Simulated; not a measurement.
MoS2: single-point calculation

The run: single-point calculation of MoS2 (9 atoms in the cell). Method and program: DFT, PBE, dispersion d3bj, plane waves, PAW, no spin polarisation.

The structure derives from an entry of the Crystallography Open Database. Some settings of this run were made unusual or wrong on purpose.

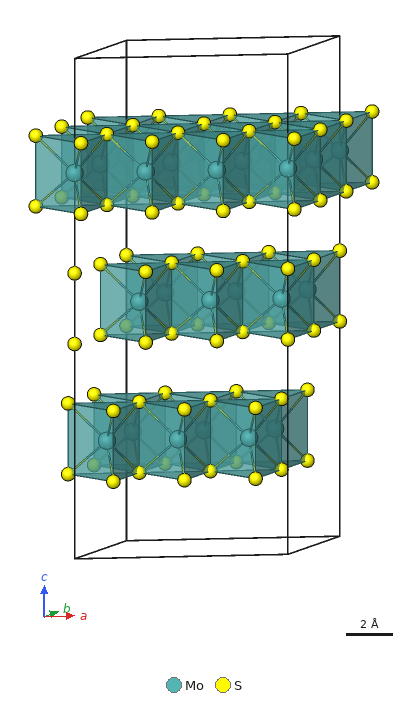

The structure as given in the input (polyhedral view of the 3 × 2 repeat of the cell, with the vacuum cut short, seen slightly off an axis; polyhedra are completed across the faces of the cell). An atom can appear more than once, as a periodic image.

### The input
```yaml
crystal:
  lattice:
    - [-1.5764743774, -2.7305337185, 0.0]
    - [1.5764743774, -2.7305337185, 0.0]
    - [0.0, 0.0, 23.9896049492]
  atoms:
    - { symbol: Mo, position: [1.0, 1.0, 0.624935176] }
    - { symbol: Mo, position: [0.3333333333, 0.3333333333, 0.1250073952] }
    - { symbol: Mo, position: [0.6666666667, 0.6666666667, 0.3749712856] }
    - { symbol: S, position: [1.0, 1.0, 0.4401182657] }
    - { symbol: S, position: [0.3333333333, 0.3333333333, 0.6900821562] }
    - { symbol: S, position: [0.6666666667, 0.6666666667, 0.1901543753] }
    - { symbol: S, position: [1.0, 1.0, 0.3097604538] }
    - { symbol: S, position: [0.3333333333, 0.3333333333, 0.5597243443] }
    - { symbol: S, position: [0.6666666667, 0.6666666667, 0.0597965634] }
basis:
  ecutwfc: 420
kpoints:
  mp_grid: { grid: [10, 10, 2] }
hamiltonian:
  xc: pbe
  dispersion: d3bj
scf:
  occupations: { method: gaussian, width: 0.05 }
  convergence: { dr2_threshold: 1.0e-14 }
  max_iter: 75
output:
  forces: true
  eigenvalues: true
  stress: true
```

Run as:
```bash
dft run input.yaml --threads 2 --pin off --max-ram 5120MiB --backend cpu --events-out ev --progress --plain --runs-dir out
```

### The program's output
```
Engine: dft, x86_64-unknown-linux-gnu
Pseudopotentials: kind: paw
Pseudopotential: Mo, paw, valence charge 14, recommended cutoff 420 eV (normal), Mo.paw
Pseudopotential: S, paw, valence charge 6, recommended cutoff 420 eV (normal), S.paw
Functional definition: PBE
  parameter kappa = 0.804
  parameter beta = 0.06672455060314922
  exchange = pbe_x(kappa = kappa, mu = beta*pi^2/3)
  correlation = pbe_c(beta = beta)
Crystal: 9 atoms, lattice volume = 206.532 Å³
Basis set: ecut = 420 eV, 4005 PW (Γ), exchange–correlation on 48×48×324 points (8 copies of the dense FFT grid, shifted against one another)
Bands: 48, of which v1, the nominal top of the filled ones, is band 39 counted from 1 (38 counted from 0)
Symmetry: 6 space group operations
Space group: P3m1 (ITA 156), of the structure as read, at distance tolerance 5.9e-5 Å
k-points: 28 of 200 (time reversal used)
Non-local potential: Mo, projectors of the file, l = 0: 3, l = 1: 2, l = 2: 2, l = 3: 1
Non-local potential: S, projectors of the file, l = 0: 2, l = 1: 2, l = 2: 2
PAW form: soft (Blöchl's): semilocal exchange-correlation on the pseudo side does not see the compensation charge
PAW one-centre angular grid: Mo, 590 points (default); XC on 64 Gauss nodes
PAW one-centre angular grid: S, 110 points (default); XC on 64 Gauss nodes
Initial density: superposition of atomic densities (neutral atoms: chi_scale 0, normalization atom), corrected by the library's trained network
Initial wavefunctions: pseudopotential atomic-orbital guess
Functional: x = pbe(κ = 0.804, μ = 0.2195149727645171), c = pbe(β = 0.06672455060314922)
SCF iter   1: F=—  HF=-20291.851292 eV  |F-HF|=—  |Δ(HF+E_count)|=         —  Δρ=5.16e-3  dr2=1.15e-1  ethr=1.77e-3  ⟨swp⟩=8.8  Hψ=6158  notcnv=0
preconditioner: auto → Resta (q_TF=auto, 2.320 Å⁻¹)  ε∞=6.9  [insulator: Δε(μ)=0.975 eV  Ē_g=7.811 eV  σ=0.050 eV  W_gap=1.00  n_scr=34 (ndim 8)  ℏωp=19.0 eV  f_vac=0.247  D(μ)=0.00/eV (n_scr^D=0)  ε∞_Penn≈6.9  vacuum switching on, ρ_ref=4.4e-3 e/Å³]
SCF iter   2: F=—  HF=-20291.858308 eV  |F-HF|=—  |Δ(HF+E_count)|=   7.02e-3  Δρ=2.88e-3  dr2=7.28e-3  ethr=1.47e-4  ⟨swp⟩=2.4  Hψ=2195  notcnv=0  defer=64
SCF iter   3: F=—  HF=-20291.863304 eV  |F-HF|=—  |Δ(HF+E_count)|=   5.00e-3  Δρ=1.55e-3  dr2=2.30e-3  ethr=9.33e-6  ⟨swp⟩=2.3  Hψ=2008  notcnv=0  defer=36
automatic band count: iteration 3 solves 47 bands in place of 48: the levels show a gap, and the empty bands left out lie too high to hold charge; the band table lists the bands solved (type scf.n_extra_bands for more)
SCF iter   4: F=—  HF=-20291.865630 eV  |F-HF|=—  |Δ(HF+E_count)|=   2.33e-3  Δρ=3.45e-4  dr2=5.87e-4  ethr=2.94e-6  ⟨swp⟩=2.0  Hψ=1943  notcnv=0  defer=36
SCF iter   5: F=—  HF=-20291.865557 eV  |F-HF|=—  |Δ(HF+E_count)|=   7.27e-5  Δρ=9.66e-5  dr2=4.29e-5  ethr=7.53e-7  ⟨swp⟩=2.0  Hψ=1797  notcnv=0  defer=36
SCF iter   6: F=—  HF=-20291.865579 eV  |F-HF|=—  |Δ(HF+E_count)|=   2.17e-5  Δρ=4.13e-5  dr2=8.75e-6  ethr=5.50e-8  ⟨swp⟩=2.3  Hψ=2006  notcnv=0  defer=36
SCF iter   7: F=—  HF=-20291.865575 eV  |F-HF|=—  |Δ(HF+E_count)|=   4.46e-6  Δρ=1.70e-5  dr2=1.29e-6  ethr=1.12e-8  ⟨swp⟩=2.0  Hψ=1917  notcnv=0  defer=36
SCF iter   8: F=—  HF=-20291.865623 eV  |F-HF|=—  |Δ(HF+E_count)|=   4.81e-5  Δρ=6.56e-6  dr2=1.83e-7  ethr=1.65e-9  ⟨swp⟩=2.0  Hψ=1865  notcnv=0  defer=36
SCF iter   9: F=—  HF=-20291.865623 eV  |F-HF|=—  |Δ(HF+E_count)|=   5.12e-8  Δρ=2.12e-6  dr2=3.17e-8  ethr=2.35e-10  ⟨swp⟩=2.0  Hψ=1957  notcnv=0  defer=36
SCF iter  10: F=—  HF=-20291.865623 eV  |F-HF|=—  |Δ(HF+E_count)|=   4.44e-9  Δρ=2.02e-6  dr2=3.16e-8  ethr=4.07e-11  ⟨swp⟩=2.1  Hψ=1960  notcnv=0  defer=36
SCF iter  11: F=—  HF=-20291.865623 eV  |F-HF|=—  |Δ(HF+E_count)|=   5.30e-9  Δρ=4.79e-7  dr2=1.01e-9  ethr=4.05e-11  ⟨swp⟩=2.0  Hψ=1720  notcnv=0  defer=36
SCF iter  12: F=—  HF=-20291.865623 eV  |F-HF|=—  |Δ(HF+E_count)|=  7.28e-11  Δρ=3.13e-7  dr2=7.82e-10  ethr=1.29e-12  ⟨swp⟩=3.1  Hψ=2325  notcnv=0  defer=36
SCF iter  13: F=—  HF=-20291.865623 eV  |F-HF|=—  |Δ(HF+E_count)|=  8.37e-11  Δρ=1.20e-7  dr2=8.30e-11  ethr=1.00e-12  ⟨swp⟩=2.0  Hψ=1713  notcnv=0  defer=36
SCF iter  14: F=—  HF=-20291.865623 eV  |F-HF|=—  |Δ(HF+E_count)|=  7.28e-12  Δρ=5.97e-8  dr2=2.11e-11  ethr=1.06e-13 (applied; sched 1.00e-12)  ⟨swp⟩=2.0  Hψ=1870  notcnv=0  defer=36
SCF iter  15: F=—  HF=-20291.865623 eV  |F-HF|=—  |Δ(HF+E_count)|=  1.82e-11  Δρ=1.89e-8  dr2=1.73e-12  ethr=2.70e-14 (applied; sched 1.00e-12)  ⟨swp⟩=2.0  Hψ=1845  notcnv=0  defer=36
SCF iter  16: F=—  HF=-20291.865623 eV  |F-HF|=—  |Δ(HF+E_count)|=  7.28e-12  Δρ=9.28e-9  dr2=5.99e-13  ethr=2.22e-15 (applied; sched 1.00e-12)  ⟨swp⟩=2.1  Hψ=1955  notcnv=0  defer=36
SCF iter  17: F=—  HF=-20291.865623 eV  |F-HF|=—  |Δ(HF+E_count)|=  7.28e-12  Δρ=6.01e-9  dr2=2.43e-13  ethr=7.68e-16 (applied; sched 1.00e-12)  ⟨swp⟩=2.0  Hψ=1837  notcnv=0  defer=36
SCF iter  18: F=—  HF=-20291.865623 eV  |F-HF|=—  |Δ(HF+E_count)|=  1.09e-11  Δρ=1.99e-9  dr2=2.69e-14  ethr=3.12e-16 (applied; sched 1.00e-12)  ⟨swp⟩=2.0  Hψ=1732  notcnv=0  defer=36
SCF iter  19: F=-20291.865623 eV  HF=-20291.865623 eV  |F-HF|=3.64e-12  |Δ(HF+E_count)|=  1.09e-11  Δρ=1.13e-9  dr2=8.09e-15  ethr=1.00e-12  ⟨swp⟩=8.9  Hψ=4455  notcnv=0
SCF 1 converged in 19 iterations: F = -20291.865623 eV  dr2 = 8.09e-15
  greatest PAW one-centre occupation: 0.998 electrons in one spin orbital (limit 2), on the Mo atom at site 2 (counted from 0), in its partial waves of l = 0
```

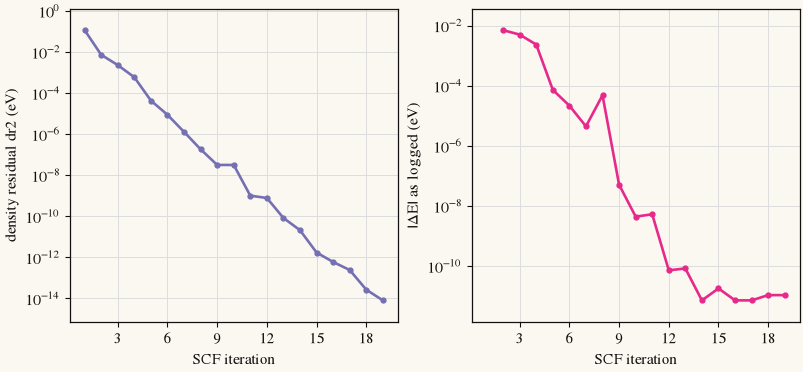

Convergence of the self-consistent field: density residual dr2 and size of the energy change against the SCF iteration. The residual falls at every step.

```
SCF converged after 19 iterations
Free energy (F): -20291.865623 eV
Harris-Foulkes:  -20291.865623 eV  (|F-HF|=3.64e-12)
Internal energy: -20291.865623 eV  (E = F + TS)
E sigma→0 (E₀):  -20291.865623 eV
Fermi energy:    7.836683 eV
--- Per-component energies (eV) ---
  E_band       = -749.307591
  E_kinetic    = 1971.025333
  E_local      = -24539.516553  (includes V_loc(G=0)·N_el)
  E_nonlocal   = 597.762256
  E_hartree    = 11449.163143
  E_xc         = -1136.723427
  E_vxc        = -1216.661577  (∫ρ·V_xc dr)
  E_paw        = -13204.766763  (= ΣΔE_a)
  E_vpaw       = -460.243452  (= ΣTr[D̂ρ^β])
  E_aug_tail   = 0.000118  (compensation charges beyond the density's cutoff)
  E_ewald      = 4574.791845
  E_disp       = -3.601577  (pairwise vdW)
  E_smearing   = -0.000000  (= −TS)
  E_closure    = -0.000000  (closes the sum)
  Σ components = -20291.865623   (vs F -20291.865623, Δ=0.00e0)
--- Forces (eV/Å), atoms counted from 1 ---
  atom   1  Mo    -0.00000000    -0.00000000    -0.05359735
  atom   2  Mo    -0.00000000     0.00000000     0.03711126
  atom   3  Mo    -0.00000000     0.00000000     0.00919960
  atom   4  S     -0.00000000     0.00000000    -0.00707710
  atom   5  S     -0.00000000     0.00000000     0.07475819
  atom   6  S     -0.00000000     0.00000000     0.01449116
  atom   7  S     -0.00000000     0.00000000    -0.00185661
  atom   8  S     -0.00000000     0.00000000    -0.00945317
  atom   9  S     -0.00000000     0.00000000    -0.06357711
  max |Σ_I F_I| component: 1.13e-6 eV/Å
--- Stress (GPa, compression-positive) ---
        0.096698      -0.000000       0.000000
       -0.000000       0.096698      -0.000000
        0.000000      -0.000000       0.191439
  P = ⅓ Tr σ = 0.1283 GPa (1.283 kbar)
--- Band table (eV; the first three rows and the last of 28) ---
  k-point 0: bands = ["-54.2469", "-54.1852", "-54.1184", "-28.4075", "-28.3472", "-28.2790", "-28.1650", "-28.1650", "-28.1038", "-28.1038", "-28.0365", "-28.0365", "-7.7366", "-7.5898", "-7.4357", "-6.4722", "-6.2334", "-6.0346", "0.4272", "0.8646", "1.3367", "3.9716", "3.9796", "3.9796", "4.0329", "4.0329", "4.1087", "4.1087", "4.7488", "5.1065", "5.1065", "5.1599", "5.1599", "5.2390", "5.2390", "5.6561", "6.3014", "6.9928", "7.3366", "9.3785", "9.3785", "9.4511", "9.4511", "9.5247", "9.5247", "9.6456", "9.6456"]
  k-point 1: bands = ["-54.2469", "-54.1852", "-54.1184", "-28.4075", "-28.3472", "-28.2790", "-28.1650", "-28.1650", "-28.1038", "-28.1038", "-28.0365", "-28.0365", "-7.7366", "-7.5898", "-7.4357", "-6.4722", "-6.2334", "-6.0346", "0.4272", "0.8646", "1.3367", "3.9714", "3.9796", "3.9796", "4.0329", "4.0329", "4.1087", "4.1087", "4.7495", "5.1065", "5.1065", "5.1599", "5.1599", "5.2390", "5.2390", "5.6549", "6.3026", "6.9922", "7.3368", "9.3785", "9.3785", "9.4511", "9.4511", "9.5247", "9.5247", "9.6456", "9.6456"]
  k-point 2: bands = ["-54.2429", "-54.1812", "-54.1143", "-28.3995", "-28.3392", "-28.2711", "-28.2052", "-28.1741", "-28.1440", "-28.1129", "-28.0767", "-28.0456", "-7.5832", "-7.4379", "-7.2842", "-6.3992", "-6.1692", "-5.9789", "0.5974", "1.0281", "1.5017", "3.6381", "3.6627", "3.7021", "3.7815", "4.1375", "4.1911", "4.2176", "4.2677", "4.5681", "4.8675", "4.9236", "5.0038", "5.2821", "5.4679", "5.9249", "6.2886", "6.8349", "7.0541", "9.2490", "9.2727", "9.3184", "9.3789", "9.4135", "9.4251", "9.5106", "9.5248"]
  k-point 27: bands = ["-54.1999", "-54.1381", "-54.0713", "-28.4902", "-28.4293", "-28.4001", "-28.3618", "-28.3390", "-28.3149", "-28.2716", "-28.2546", "-28.1865", "-5.4503", "-5.3932", "-5.3691", "-5.3364", "-5.2924", "-5.2328", "1.1320", "1.1586", "1.2505", "1.5725", "1.6837", "1.8075", "2.6262", "2.6490", "2.7602", "3.0548", "3.1318", "3.1603", "3.4872", "3.6404", "3.7509", "4.4518", "4.5660", "4.6848", "6.4548", "6.5206", "6.5960", "8.4723", "8.5360", "8.6156", "9.5716", "9.6215", "9.6687", "10.0856", "10.1901"]
```

### Outcome

| quantity | value |
| --- | --- |
| outcome | converged |
| space group (tolerance 0.01 Å) | P3m1 (156) |
| electrons treated | 78 |
| free energy | −20291.8656 eV |
| Fermi energy | 7.837 eV |
| gap on the k-point mesh | 1.00 eV |
| pressure | 0.13 GPa |
| largest force (length of the vector) | 0.075 eV/Å |
| hardware | 2 threads of Intel Xeon (Granite Rapids), 32 GiB of memory available, shared host |
| wall time | 9.4 s (CPU time 18 s) |
| peak memory | 0.57 GiB |

### Remarks

This input holds a deliberate fault: an extremely tight threshold (`scf.convergence.dr2_threshold`). The threshold was met all the same, at the cost of more iterations.
